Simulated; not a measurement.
Cell and atoms:

```
Li
1.0
     3.05909    0.00000    0.00000
    -1.52954    2.64925    0.00000
     0.00000    0.00000   22.45723
Li
9
Direct
  0.00000 0.00000 0.00000
  0.33333 0.66667 0.88867
  0.00000 0.00000 0.77800
  0.66667 0.33333 0.33333
  0.00000 0.00000 0.22200
  0.66667 0.33333 0.11133
  0.33333 0.66667 0.66667
  0.66667 0.33333 0.55533
  0.33333 0.66667 0.44467
```

**What crystal do these data define?**

The element is lithium. The lattice is rhombohedral (trigonal R) and the space group R-3m (No. 166). Among the common structure types it is α-samarium (9R) type. The cell holds nine atoms. Each Li has twelve Li at 3.05 to 3.06 Å. The bonds build a three-dimensional framework.

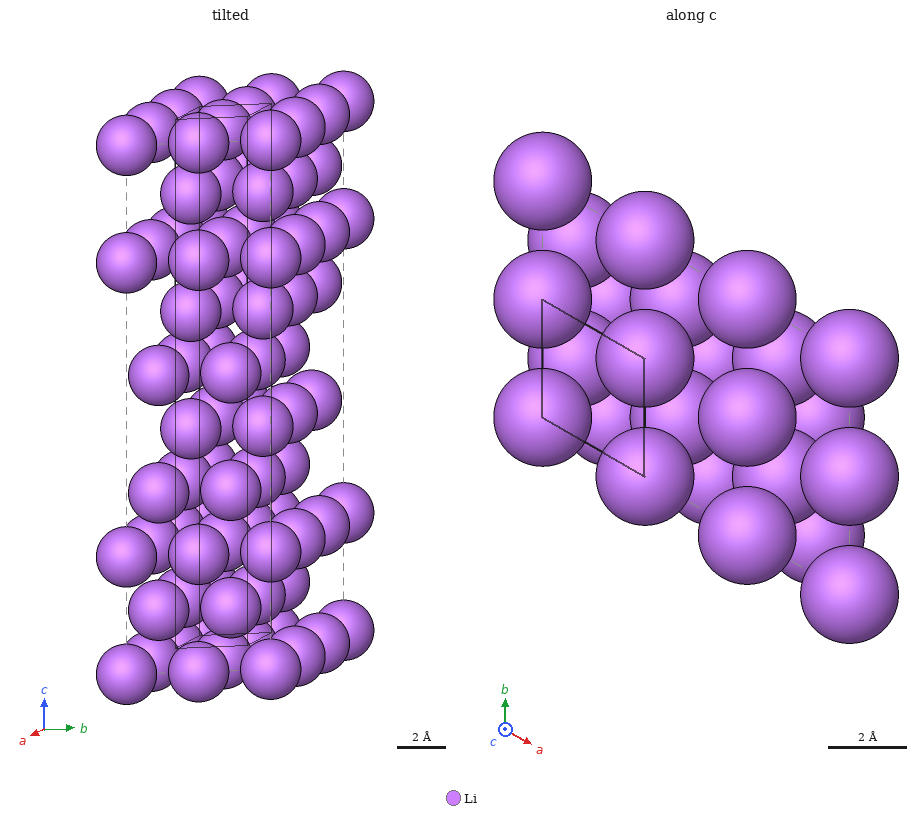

We look at a space-filling model of the crystal slightly off an axis and along the c axis. Solid lines give the conventional unit cell, repeated here 3×2×1 times.

The initial geometry was a measured structure from the Crystallography Open Database. The cell was then strained or its atoms displaced on purpose. An electronic-structure calculation with the program was run on it.

Cost: the run behind this (3 atoms in its input) took 4.9 s on one thread of Arm Neoverse V1, with a peak memory of 0.29 GiB. Launch command: `dft run input.yaml --threads 1 --pin off --max-ram 6144MiB --backend cpu --events-out ev --progress --plain --runs-dir out`. The host was shared, so the time is rough. The program was a development build.
